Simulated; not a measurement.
NbN

Input file:

```
crystal:
  lattice:
    - [2.951294297, 0.0, 0.0]
    - [-1.4756471485, 2.5558958353, 0.0]
    - [0.0, 0.0, 2.8783623638]
  atoms:
    - { symbol: Nb, position: [0.3333333333, 0.6666666667, 0.5] }
    - { symbol: "N", position: [0.0, 0.0, 0.0] }
basis:
  ecutwfc: 500
kpoints:
  mp_grid: { grid: [18, 18, 14] }
hamiltonian:
  xc: r2scan
scf:
  occupations: { method: gaussian, width: 0.1 }
output:
  forces: true
  stress: true
  eigenvalues: true
  write_density: true
  write_potential: true
  elf: true
  volumetric_format: npy
relax:
  adjacent_minimum: "off"
  f_tol: 0.01
  max_steps: 60
  cell: { stress_tol: 0.1 }
```

Launched as:

```sh
dft run input.yaml --threads 1 --pin off --max-ram 2560MiB --backend cpu --events-out ev --progress --plain --runs-dir out
```

Below, planes, directions and counts refer to the conventional cell (a = 2.95 Å, b = 2.95 Å, c = 2.88 Å, α = 90.00°, β = 90.00°, γ = 120.00°).

The fields are those of the relaxed geometry.

Space group P-6m2.

Computed with DFT r2SCAN, scalar-relativistic, plane waves, PAW.

Predict the valence pseudo-density and electron localisation function between the atoms.

Answer. Nb–N (2.23 Å): ρ is about 0.54 e/Å³ halfway; the ELF peaks at about 0.80 in the valence shell of N, 0.6 Å from its nucleus, and is about 0.20 at the midpoint: no localised pair shows between them.
Nb–Nb (2.88 Å): ρ at the midpoint is about 0.27 e/Å³; the ELF is about 0.20 at the midpoint (no localised pair shows between them).
The ELF has a maximum of about 0.75 in the space between the atoms, on no atom or two-centre bond.

Does the calculation give a band gap?

Answer. It has no gap at the Fermi level in this calculation; for some compounds with open d or f shells that is a failure of the functional, or of the magnetic order tried, and not a property.

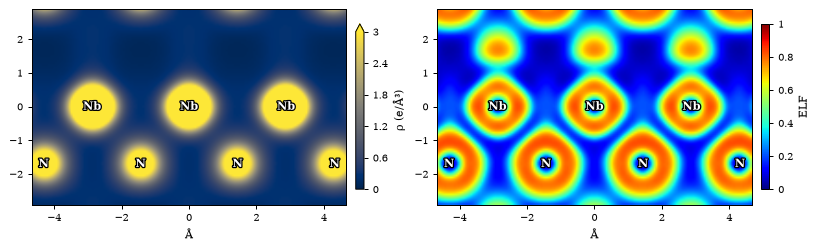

Computed valence pseudo-density and electron localisation function on the (110) plane of the conventional cell, in this order. 

Core electrons are frozen (PAW), and the valence fields are smoothed inside the atomic spheres.

The r2SCAN cell relaxation behind this (2 atoms in its input) took 23 s of wall time on one thread of AMD EPYC 9R45 (Zen 5), with a peak memory of 0.57 GiB. The host was shared, and the program was a development build.
